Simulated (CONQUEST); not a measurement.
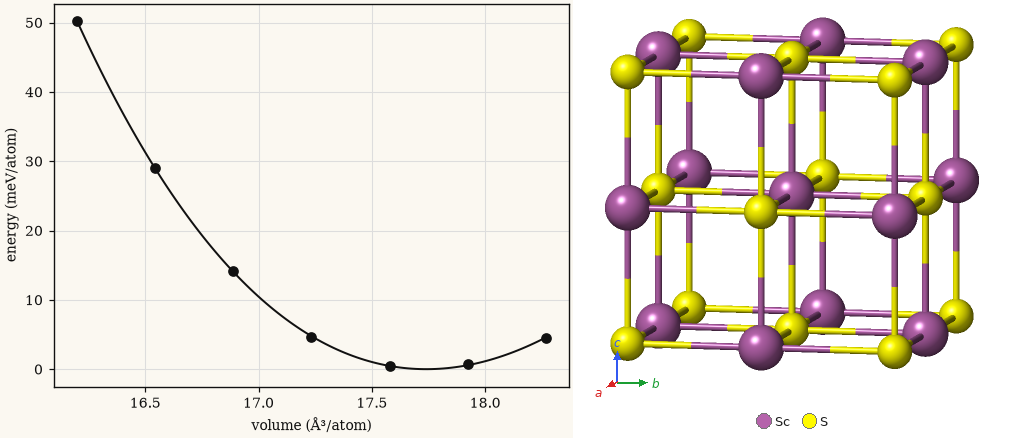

The figure shows the energy against volume for ScS, space group Fm-3m (No. 225). The conventional cell is drawn beside the plot.

The given structure:
```yaml
crystal:
  lattice:
    - [3.65291, 0.00000, 0.00000]
    - [0.00000, 3.65291, 0.00000]
    - [0.00000, 0.00000, 5.16600]
  atoms:
    - { symbol: Sc, position: [0.00000, 0.00000, 0.50000] }
    - { symbol: Sc, position: [0.50000, 0.50000, 0.00000] }
    - { symbol: S, position: [0.00000, 0.00000, 0.00000] }
    - { symbol: S, position: [0.50000, 0.50000, 0.50000] }
```

Computed with CONQUEST 1.3: DFT in numerical atomic orbitals with pseudopotentials, no spin polarisation; energies at scaled volumes of the given cell, shape and fractions fixed, counted from the fit's minimum, third-order Birch-Murnaghan fit. Level: PBE.

```csv
setting,value
k mesh,7×7×5
occupations,Fermi–Dirac
smearing width,0.05 eV
potentials,PseudoDojo NC PBE
program settings,"basis DZP, grid points 40,40,60"
```

This calculation gives: equilibrium volume 17.74 Å³/atom and bulk modulus 99.3 GPa.

Now Sc is replaced by Sn on all its sites, which gives SnS in the same structure. Predict the effect.

The equilibrium volume rises from 17.74 to 25.34 Å³/atom (+43 %) and the bulk modulus falls from 99.3 to 55.3 GPa (−44 %).

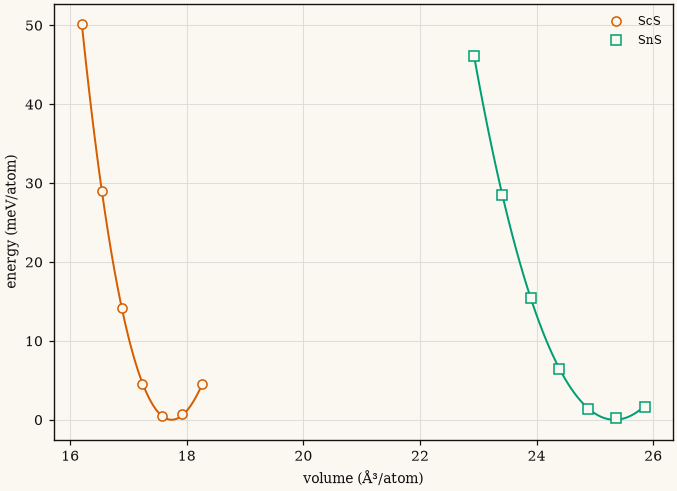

The two results together.

V0 and the bulk modulus come from third-order Birch–Murnaghan fits.

Run times: of two timed runs behind this (PBE equation of state), the shorter needed 8 min of wall time and the longer 9 min, on one thread of Intel Xeon Platinum 8175M (Skylake/Cascade Lake) or Intel Xeon Platinum 8488C (Sapphire Rapids). The hosts were shared, so the times are rough.
